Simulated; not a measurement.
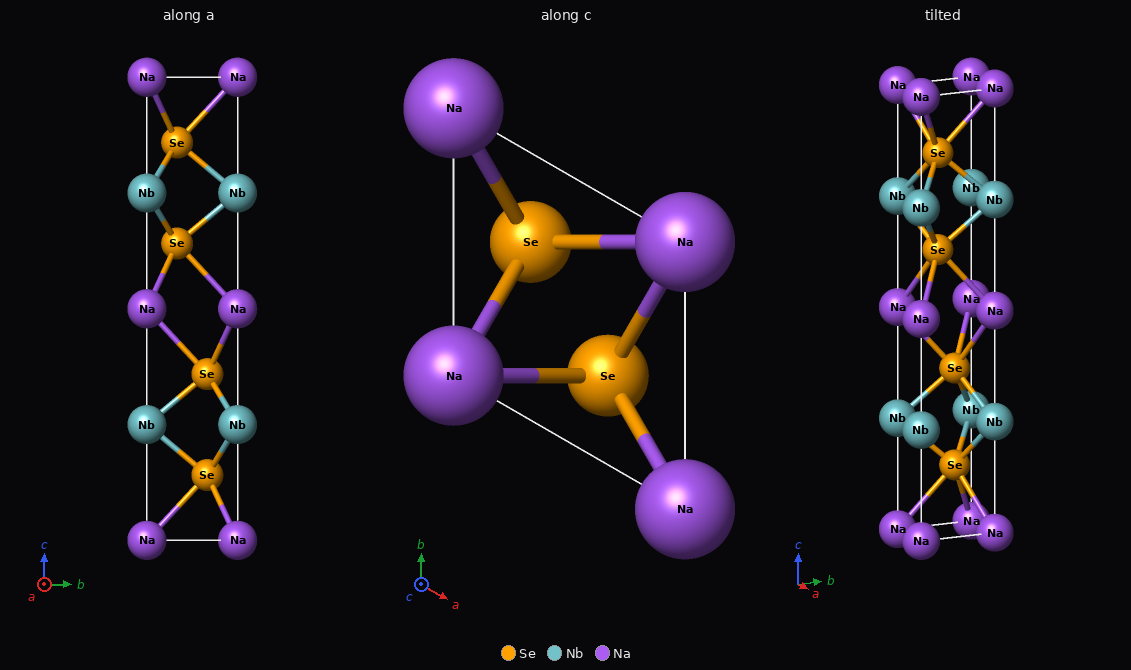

Ball-and-stick representation of a periodic structure, projected along the a axis, along the c axis and slightly off an axis. The edges of the conventional unit cell are marked.

The box has a = 3.48 Å, b = 3.48 Å, c = 15.37 Å, α = 90.00°, β = 90.00°, γ = 120.00°.

The bonds drawn are Na–Se up to 3.72 Å, Nb–Se up to 3.29 Å (cut-off distances).

Question: What ratio of elements does the structure have?

Answer: NaNbSe2. The cell holds 2 Na, 2 Nb, 4 Se, counting shared atoms by their share.

Question: State the space group and its number.

Answer: P6_3/mmc (No. 194), with Se on 4f, Nb on 2b and Na on 2a.

Question: Describe the connectivity.

Answer: With all bonds counted the structure is a three-dimensional framework. Leaving out the bonds to Na, what remains is NbSe2 layers parallel to (001).

Its origin is a structure as deposited in the Crystallography Open Database. Earlier steps of the study may have refined or changed the cell and positions. It was run through an electronic-structure code as a DFT input.

Time and hardware: the run behind this (8 atoms in its input) took 62 s of wall time on 2 threads (processor not recorded). The program was a development build.
